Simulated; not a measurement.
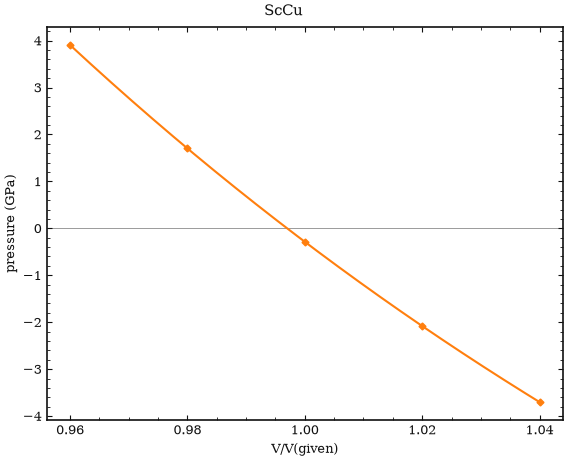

Figure. Pressure against V/V(given) for ScCu, space group Pm-3m (No. 221).

V(given) is 17.02 Å³/atom.

The pressure falls from 3.905 GPa at V/V(given) 0.96 to −3.702 GPa at 1.04, and changes sign near 1.00. The volume at zero pressure from a fit of the pressures is 17 Å³/atom. The bulk modulus from that fit is 95.9 GPa.

Computed with an electronic-structure code: periodic Kohn-Sham DFT of a crystal at fixed atoms, scaled to the stated factor times the given cell; pressure positive in compression. Level: r2SCAN.

| setting | value |
| --- | --- |
| method | all-electron LAPW |
| relativity | scalar |
| k mesh | 13×13×13 |
| occupations | Fermi–Dirac |
| smearing width | 0.05 eV |
| basis error target | 1 (meV/atom) |
| nucleus | Gaussian |

Cell as given: a = 3.241 Å, b = 3.241 Å, c = 3.241 Å, α = 90.00°, β = 90.00°, γ = 90.00°; 2 atoms.

Timing: 5 timed runs behind this (inputs of 2 atoms) took 21 to 28 s of wall time each (median 23 s), on one thread (processor not recorded). The program was a development build.
